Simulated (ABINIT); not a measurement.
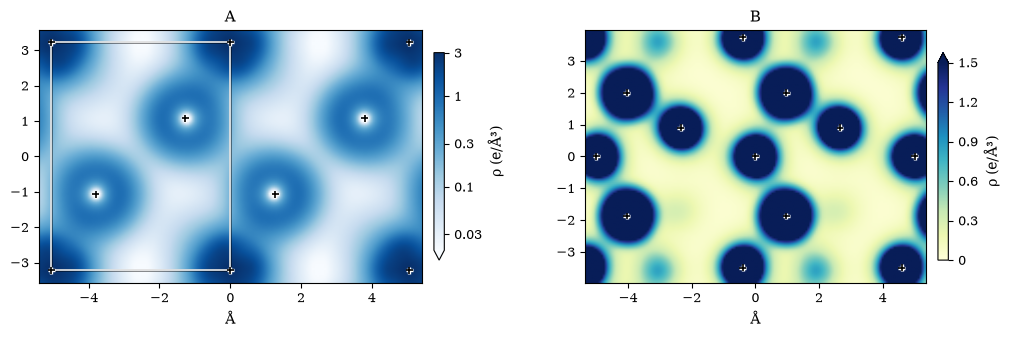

The valence charge density (pseudo) of 2 systems, each on a plane through atoms (crosses mark nuclei in the plane).

Computed with Kohn-Sham DFT of a periodic cell, r2SCAN, JTH PAW PBE v2.0 (ABINIT 10.8.3).

System 1: PtSe₂, the (110) plane of the conventional cell. Space group P-3m1; not relaxed (largest force 0.4 eV/Å); computed pressure about 5 GPa in this cell.

System 2: HfO₂, the (101) plane of the conventional cell. Space group Pca2₁; a cell that goes back to a database of computed crystals (as listed there, or changed since), not necessarily the ambient phase.

```
Hf O
1.0
     5.21946    0.00000    0.00000
     0.00000    5.00476    0.00000
     0.00000    0.00000    5.03269
Hf O
4 8
Cartesian
  5.0472 3.6661 3.7314
  2.7820 3.6661 1.2151
  2.4374 1.3387 3.7314
  0.1723 1.3387 1.2151
  3.2994 4.6477 4.4251
  4.5298 4.6477 1.9087
  1.2211 2.7020 2.4775
  1.3886 2.7020 4.9939
  3.9984 2.3028 4.9939
  3.8308 2.3028 2.4775
  0.6896 0.3571 4.4251
  1.9201 0.3571 1.9087
```

Which map belongs to which system?

Answer. Panel A is system 1, PtSe₂: the plane holds Pt and Se. Pt–Se (2.49 Å): ρ is about 0.58 e/Å³ halfway. Panel B is system 2, HfO₂: the plane holds Hf and O. Hf–O (2.02 Å): ρ is about 0.93 e/Å³ halfway.

Wall time of the runs: r2SCAN single point (3 atoms), 68 s on 4 MPI ranks of Intel Xeon Platinum 8259CL (Skylake/Cascade Lake); r2SCAN band structure (12 atoms), 20 min on 4 MPI ranks of AMD EPYC 7R43 (Zen 3). Launch command: `mpirun --bind-to none -np 4 abinit run.abi > log 2>&1`. Each time covers all that its run computed. The hosts were shared, so the times are rough.
